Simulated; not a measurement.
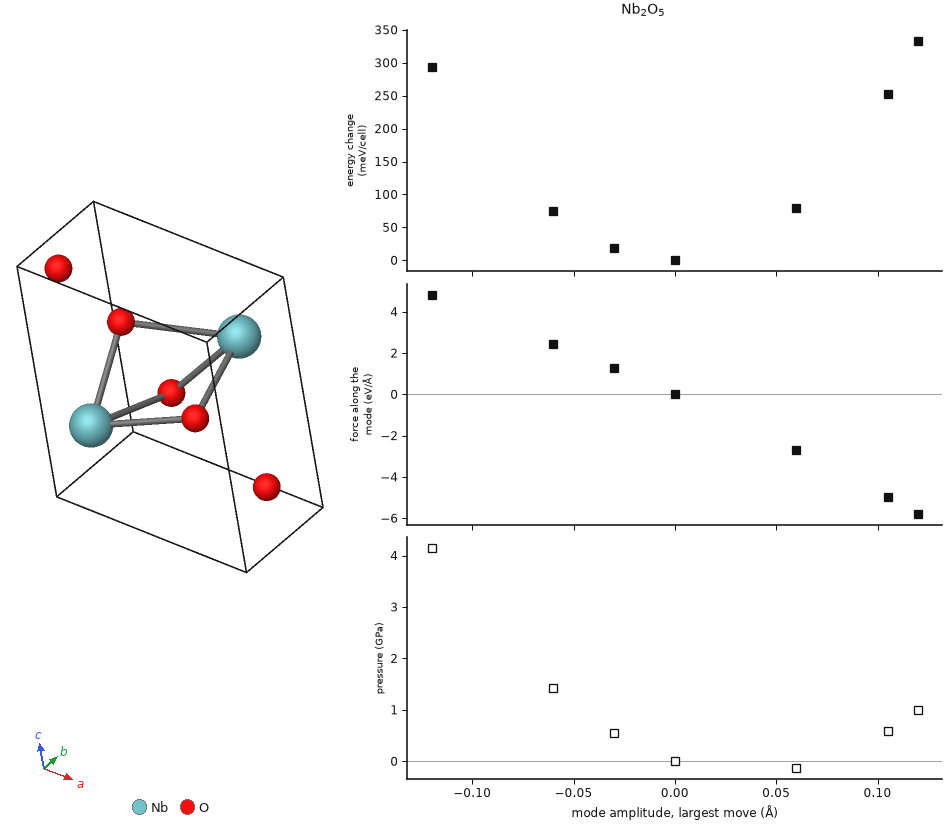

The figure shows the energy change, force along the mode and pressure against mode amplitude for Nb₂O₅, space group C2 (No. 5). The cell is drawn beside the plot.

Starting cell:
```yaml
crystal:
  lattice:
    - [2.98075, -2.54495, 0.00800]
    - [2.98075, 2.54495, 0.00800]
    - [-2.68696, 0.00000, 5.07490]
  atoms:
    - { symbol: Nb, position: [0.76627, 0.85137, 0.70738] }
    - { symbol: Nb, position: [0.14863, 0.23373, 0.29262] }
    - { symbol: O, position: [0.72293, 0.27707, 0.50000] }
    - { symbol: O, position: [0.21809, 0.63755, 0.65087] }
    - { symbol: O, position: [0.11214, 0.24251, 0.95965] }
    - { symbol: O, position: [0.75749, 0.88786, 0.04035] }
    - { symbol: O, position: [0.36245, 0.78191, 0.34913] }
```

Displacement pattern for amplitude 1 (x, y, z for each atom, in the order of the cell):
```json
{"atom": "Nb1", "x": "-0.05", "y": "0.03", "z": "0.15"}
{"atom": "Nb2", "x": "0.05", "y": "0.03", "z": "-0.15"}
{"atom": "O3", "x": "0.00", "y": "-0.21", "z": "0.00"}
{"atom": "O4", "x": "-0.04", "y": "-0.13", "z": "0.37"}
{"atom": "O5", "x": "0.41", "y": "0.08", "z": "0.91"}
{"atom": "O6", "x": "-0.41", "y": "0.08", "z": "-0.91"}
{"atom": "O7", "x": "0.04", "y": "-0.13", "z": "-0.37"}
```

Method: a normal mode of the cell frozen into a crystal at growing amplitude, by plane-wave density functional theory with PAW datasets, free energies less that of the undisturbed cell, pressure positive in compression; scalar-relativistic. Level: PBEsol, no spin polarisation.

- wave cutoff: 420 eV
- k mesh: 8×8×6
- occupations: Gaussian
- smearing width: 0.05 eV
- k shift: (0, 0, 0) (mesh steps)
- start: relaxed

The points at mode amplitude −0.090 Å, 0.030 Å and 0.090 Å are left out of the plot. What values does the calculation give there?

| mode amplitude, largest move (Å) | energy change (meV/cell) | force along the mode (eV/Å) | pressure (GPa) |
| --- | --- | --- | --- |
| −0.090 | 166.5 | 3.6 | 2.617 |
| 0.030 | 19.6 | −1.3 | −0.219 |
| 0.090 | 183.5 | −4.2 | 0.275 |

Cost: 10 of the runs behind this (PBEsol single point; inputs of 7 atoms) took 15 to 21 s of wall time each (median 15 s), on 2 threads of Arm Neoverse V2 or Intel Xeon Platinum 8259CL (Skylake/Cascade Lake). Launch command: `dft run input.yaml --threads 2 --pin off --max-ram 5120MiB --backend cpu --events-out ev --progress --plain --runs-dir out`. The hosts were shared with other jobs. The program was a development build.
